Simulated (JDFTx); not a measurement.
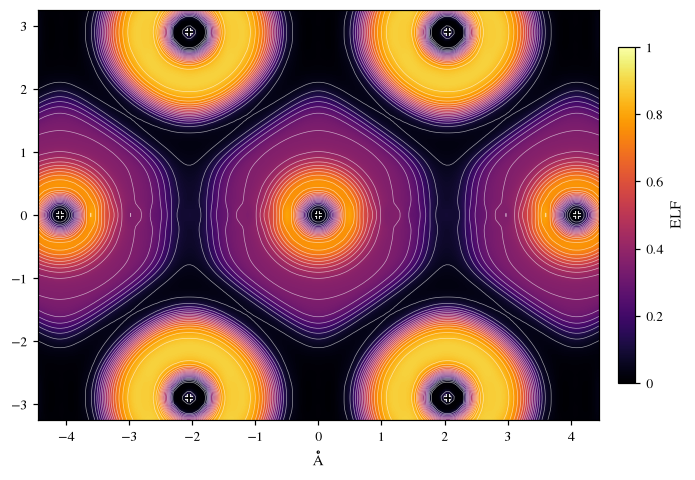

The electron localisation function on a plane through atoms (crosses mark nuclei in the plane).

Computed with Kohn-Sham DFT of a periodic cell, LDA, PseudoDojo-SR-LDA-0.4.1-standard (JDFTx).

Candidates:
A. RbAu, a = 4.10 Å, b = 4.10 Å, c = 4.10 Å, α = 90.00°, β = 90.00°, γ = 90.00°. Space group Pm-3m; computed pressure about −3 GPa in this cell.
B. TlBr, a = 3.93 Å, b = 3.93 Å, c = 3.93 Å, α = 90.00°, β = 90.00°, γ = 90.00°. Space group Pm-3m.

Which candidate gave the map?

Answer. Candidate A: RbAu on the (011̄) plane of the conventional cell, which holds Au and Rb. Rb–Au (3.55 Å): the ELF is about 0.10 at the midpoint: no shared electron pair shows on this line.

Timing: of two timed runs behind this (LDA equation of state), the shorter took 20 s of wall time and the longer 64 s, on one thread of Arm Neoverse V1 or Intel Xeon 6975P-C (Granite Rapids). Shared hosts.
